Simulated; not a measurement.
System: Al$_{8}$In$_{7}$Sb$_{17}$ (cell with a defect).

Input

```
crystal:
  lattice:
    - [0.0, 9.0766373466, -6.4307108735]
    - [-9.0766373466, 0.0, 6.4307108735]
    - [9.0766373466, 0.0, 6.4307108735]
  atoms:
    - { symbol: Al, position: [0.0, 0.5, 0.5] }
    - { symbol: Al, position: [0.5, 0.25, 0.25] }
    - { symbol: Al, position: [0.0, 0.75, 0.25] }
    - { symbol: Al, position: [0.0, 0.25, 0.75] }
    - { symbol: Al, position: [0.5, 0.0, 0.5] }
    - { symbol: Al, position: [0.5, 0.5, 0.0] }
    - { symbol: Al, position: [0.0, 0.0, 0.0] }
    - { symbol: Al, position: [0.5, 0.75, 0.75] }
    - { symbol: Sb, position: [0.25, 0.0, 0.75] }
    - { symbol: In, position: [0.75, 0.75, 0.5] }
    - { symbol: In, position: [0.25, 0.25, 0.5] }
    - { symbol: In, position: [0.25, 0.75, 0.0] }
    - { symbol: In, position: [0.75, 0.5, 0.75] }
    - { symbol: In, position: [0.75, 0.0, 0.25] }
    - { symbol: In, position: [0.25, 0.5, 0.25] }
    - { symbol: In, position: [0.75, 0.25, 0.0] }
    - { symbol: Sb, position: [0.25, 0.7411932669, 0.7411932669] }
    - { symbol: Sb, position: [0.75, 0.4911932669, 0.4911932669] }
    - { symbol: Sb, position: [0.25, 0.9911932669, 0.4911932669] }
    - { symbol: Sb, position: [0.25, 0.4911932669, 0.9911932669] }
    - { symbol: Sb, position: [0.75, 0.2411932669, 0.7411932669] }
    - { symbol: Sb, position: [0.75, 0.7411932669, 0.2411932669] }
    - { symbol: Sb, position: [0.25, 0.2411932669, 0.2411932669] }
    - { symbol: Sb, position: [0.75, 0.9911932669, 0.9911932669] }
    - { symbol: Sb, position: [0.0, 0.0088067331, 0.7588067331] }
    - { symbol: Sb, position: [0.5, 0.7588067331, 0.5088067331] }
    - { symbol: Sb, position: [0.0, 0.2588067331, 0.5088067331] }
    - { symbol: Sb, position: [0.0, 0.7588067331, 0.0088067331] }
    - { symbol: Sb, position: [0.5, 0.5088067331, 0.7588067331] }
    - { symbol: Sb, position: [0.5, 0.0088067331, 0.2588067331] }
    - { symbol: Sb, position: [0.0, 0.5088067331, 0.2588067331] }
    - { symbol: Sb, position: [0.5, 0.2588067331, 0.0088067331] }
  host:
    lattice:
      - [4.5383186733, 0.0, 0.0]
      - [0.0, 4.5383186733, 0.0]
      - [0.0, 0.0, 6.4307108735]
    atoms:
      - { symbol: Al, position: [0.0, 0.0, 0.0] }
      - { symbol: In, position: [0.5, 0.5, 0.5] }
      - { symbol: Sb, position: [0.0, 0.5, 0.2323865338] }
      - { symbol: Sb, position: [0.5, 0.0, 0.7676134662] }
basis:
  ecutwfc: 420
  xc_grid: 2
kpoints:
  mp_grid: { grid: [3, 3, 3], shift: [0.0, 0.0, 0.0] }
hamiltonian:
  xc: pbe
scf:
  occupations: { method: gaussian, width: 0.02 }
output:
  forces: true
  stress: false
  eigenvalues: true
  charged_corrections:
    defect_position: [0.25, 0.0, 0.75]
    epsilon: [[18.0148, 0.0, 0.0], [0.0, 18.0148, 0.0], [0.0, 0.0, 16.9512]]
  write_density: true
  write_potential: true
  elf: true
  volumetric_format: npy
relax:
  adjacent_minimum: "off"
  f_tol: 0.025
  max_steps: 45
```

Launched as:

```sh
dft run input.yaml --threads 4 --pin off --max-ram 10240MiB --backend cpu --events-out ev --progress --plain --runs-dir out
```

The fields are those of the run's last geometry, not of the input's.

The calculation used DFT PBE, scalar-relativistic, plane waves, PAW.

Question: Predict the valence pseudo-density and electron localisation function between the atoms.

Answer: Al–Sb (2.70 Å): ρ is about 0.39 e/Å³ halfway; the ELF peaks at about 0.90 between the atoms.
In–Sb (2.84 Å): the density is about 0.35 e/Å³ at the midpoint; the ELF peaks at about 0.65 between the atoms.
Sb–Sb (2.98 Å): the density is about 0.31 e/Å³ at the midpoint; the ELF peaks at about 0.65 between the atoms.

Question: Does the calculation give a band gap?

Answer: It has no gap at the Fermi level at this level of theory.

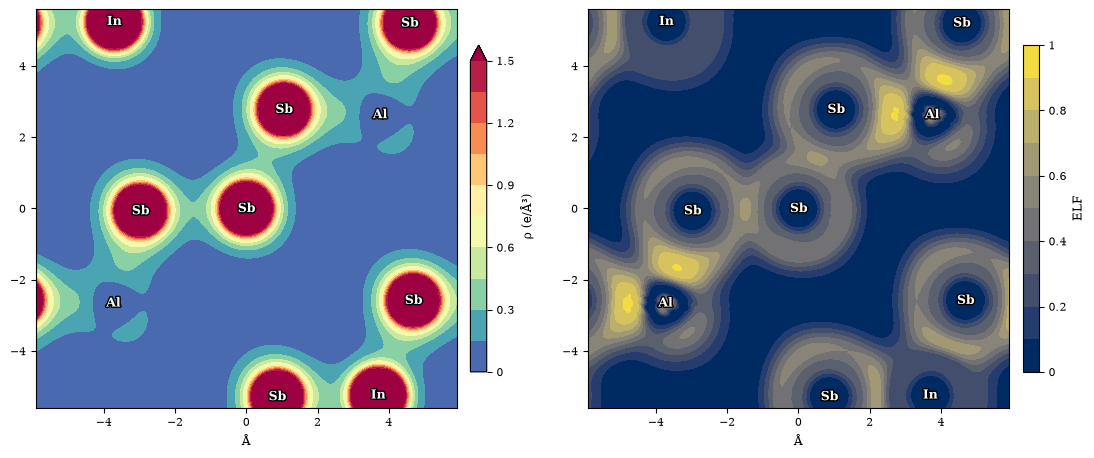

Computed valence pseudo-density and electron localisation function on the (11̄0) plane of the calculation cell, in this order. 

In a PAW calculation such maps are meaningful between the atoms, not at the nuclei.

Timing: the PBE relaxation behind this (32 atoms in its input) took 15 min of wall time on 4 threads of AMD EPYC (Zen 3), with a peak memory of 4.6 GiB. The machine was shared, and the program was a development build.
